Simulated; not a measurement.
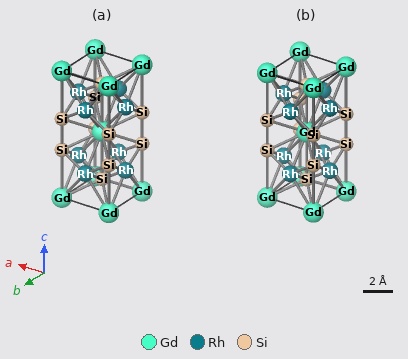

The structure of solid GdSi2Rh2 (set up in I4/mmm) before (left) and after (right) a relaxation, at one scale.

A ball-and-stick model of the conventional cell (2 times the calculation's cell), seen from a free direction. Lengths and directions refer to the drawn axes.

The run lets cell and atoms move.

Level of theory: Kohn-Sham DFT of a periodic cell, PBEsol with D3(BJ), built-in PAW.

Input
```yaml
crystal:
  lattice:
    - [-2.02712119, 2.02712119, 5.00636848]
    - [2.02712119, -2.02712119, 5.00636848]
    - [2.02712119, 2.02712119, -5.00636848]
  atoms:
    - { symbol: Gd, position: [0.0, 0.0, 0.0], spin: 7.0 }
    - { symbol: Rh, position: [0.25, 0.75, 0.5], spin: 0.6 }
    - { symbol: Rh, position: [0.75, 0.25, 0.5], spin: 0.6 }
    - { symbol: Si, position: [0.37686628, 0.37686628, 0.0] }
    - { symbol: Si, position: [0.62313372, 0.62313372, 0.0] }
hamiltonian:
  xc: pbesol
  pseudopotentials: { kind: paw }
  dispersion: d3bj
magnetization:
  spin_polarized: true
kpoints:
  mp_grid: { grid: [9, 9, 9] }
scf:
  occupations: { method: fermi_dirac, width: 0.05 }
output:
  forces: true
  stress: true
relax:
  f_tol: 0.01
  max_steps: 40
  cell: { stress_tol: 0.05 }
```

Command:
```bash
dft run input.yaml --threads 2 --pin off --max-ram 5632MiB --backend cpu --events-out ev --progress --plain --runs-dir out
```

Question: What changed between the two?

Answer: After 4 accepted moves (6 points after the start) the energy has fallen by 0.113 eV per cell of the calculation. The largest force component goes from 0.046 to 0.0027 eV/Å. Pressure: −8.30 GPa at the start and −0.02 GPa at the end. The SCF was repeated twice at an unchanged geometry on a basis and grid sized afresh for the cell, which shifted the energy by 1.6 meV per cell of the calculation at most. The largest moves relative to the cell, 0.017 Å, are those of Si atoms. Gd and Rh stay in place. The volume changes by −5.1 %, with a = b 4.054 → 3.982 Å (−1.8 %), c 10.013 → 9.853 Å (−1.6 %). Near-neighbour distances that change, for instance: Si–Si 2.466 → 2.393 Å, Gd–Si 3.121 → 3.059 Å, Gd–Rh 3.221 → 3.167 Å, Rh–Rh 2.867 → 2.816 Å. The space group stays I4/mmm (No. 139).

The PBEsol+D3(BJ) cell relaxation behind this (5 atoms in its input) took 34 s on 2 threads of AMD EPYC 9R45 (Zen 5), with a peak memory of 0.72 GiB. The host was shared, and the program was a development build.
